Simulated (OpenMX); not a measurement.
# TiCo: 7 runs along one coordinate

System: TiCo (Pm-3m, 2 atoms in the cell).
Method: Kohn-Sham DFT of a periodic cell, PBE, OpenMX 2013 PBE set, spin-polarised (OpenMX 3.8.5).

The 7 runs differ only in the geometry, by an even scaling of the cell at fixed fractional positions. The structure derives from a Materials Project entry.

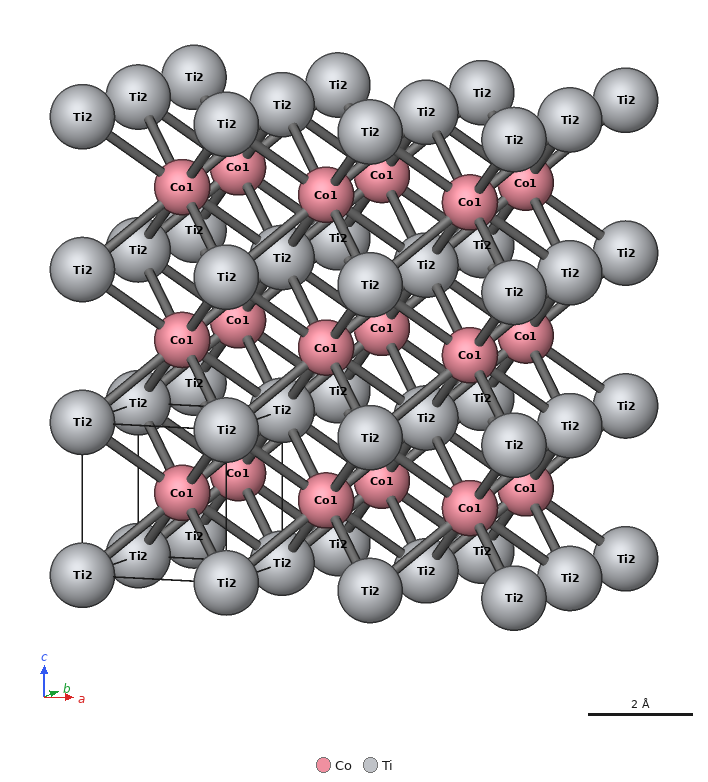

Figure 1. The structure of run 4 (ball-and-stick view of the cell of the calculation, repeated 3 × 2 × 3, seen slightly off an axis; atoms are numbered from 1 in the order of the input). An atom can appear more than once, as a periodic image.

### Input of run 4
```
System.CurrrentDirectory             ./
System.Name                          TiCo
DATA.PATH                            ./DFT_DATA13
level.of.stdout                      1
level.of.fileout                     0
Species.Number                       2
<Definition.of.Atomic.Species
  Co  Co6.0H-s2p2d1          Co_PBE13H
  Ti  Ti7.0-s2p2d1           Ti_PBE13
Definition.of.Atomic.Species>

Atoms.Number                         2
Atoms.SpeciesAndCoordinates.Unit     FRAC
<Atoms.SpeciesAndCoordinates
    1  Co    0.5000000000    0.5000000000    0.5000000000   9.500  7.500
    2  Ti    0.0000000000    0.0000000000    0.0000000000   6.500  5.500
Atoms.SpeciesAndCoordinates>

Atoms.UnitVectors.Unit               Ang
<Atoms.UnitVectors
     2.9861109900    0.0000000000    0.0000000000
     0.0000000000    2.9861109900    0.0000000000
     0.0000000000    0.0000000000    2.9861109900
Atoms.UnitVectors>

scf.XcType                           GGA-PBE
scf.SpinPolarization                 on
scf.ElectronicTemperature            580.226
scf.energycutoff                     500.0
scf.maxIter                          160
scf.EigenvalueSolver                 band
scf.Kgrid                            9 9 9
scf.Mixing.Type                      rmm-diisk
scf.Init.Mixing.Weight               0.01
scf.Min.Mixing.Weight                0.001
scf.Max.Mixing.Weight                0.2
scf.Mixing.History                   40
scf.Mixing.StartPulay                15
scf.criterion                        1.0e-8
scf.stress.tensor                    on
MD.Type                              nomd
Band.dispersion                      on
Band.Nkpath                          6
<Band.kpath
   16   0.000000  0.000000  0.000000    0.000000  0.500000  0.000000  G X
   16   0.000000  0.500000  0.000000    0.500000  0.500000  0.000000  X M
   22   0.500000  0.500000  0.000000    0.000000  0.000000  0.000000  M G
   27   0.000000  0.000000  0.000000    0.500000  0.500000  0.500000  G R
   22   0.500000  0.500000  0.500000    0.000000  0.500000  0.000000  R X
   16   0.500000  0.500000  0.000000    0.500000  0.500000  0.500000  M R
Band.kpath>
```

Command:
```bash
openmx TiCo.dat -nt 1 > TiCo.std
```

Run 3 has the same physical settings and fractional positions; its lattice vectors (Å) are:
```
   2.966069    0.000000    0.000000
   0.000000    2.966069    0.000000
   0.000000    0.000000    2.966069
```

### Results, with one run withheld

```tsv
run	volume per atom (Å³)	free energy per atom, from the lowest run given (meV)
1	12.515	29.54
2	12.781	12.75
3	13.047	?
4	13.313	0.00
5	13.580	2.72
6	13.846	11.13
7	14.112	23.98
```

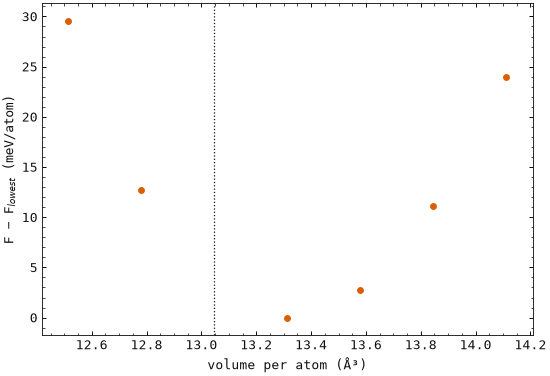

Figure 2. Free energy per atom of the runs given; the dotted line marks run 3.

What should run 3 give?

A cubic polynomial in V^(−2/3) (the Birch–Murnaghan form), fitted to the 6 runs given, misses them by at most 0.13 meV per atom. With x = V^(−2/3) − 0.17780 Å⁻², it reads F = 0.017472 − 217.02 x + 5.2467e+05 x² − 39492 x³ (meV per atom). At run 3 it gives 3.09 meV per atom, and the run itself gives 3.32. The fit has its minimum at 13.315 Å³ per atom, where V d²F/dV² gives 178 GPa: the bulk modulus at this level, since symmetry fixes the shape and the positions.

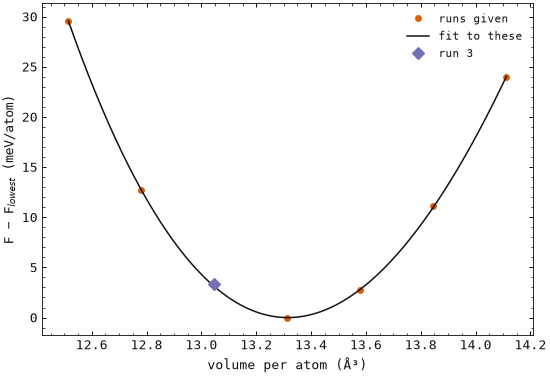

Figure 3. The fit and the withheld run.

### Some lines of the output (run 3)
```
[...]
  Cell_Volume =    176.092322168921 (Bohr^3)
        Total energy (Hartree) at MD = 1
   kloop=0
   kloop=1
   kloop=364
```

Notes: With a small basis of atomic orbitals these values can differ much from converged plane-wave results.

Wall time of the runs with 2 atoms in the input: PBE band structure, 2.3 min; PBE single point (6 runs), 2 to 2.6 min each. They ran on one thread of Arm Neoverse V2. Each time covers all that its run computed. The hosts were shared with other jobs, which can slow a run.
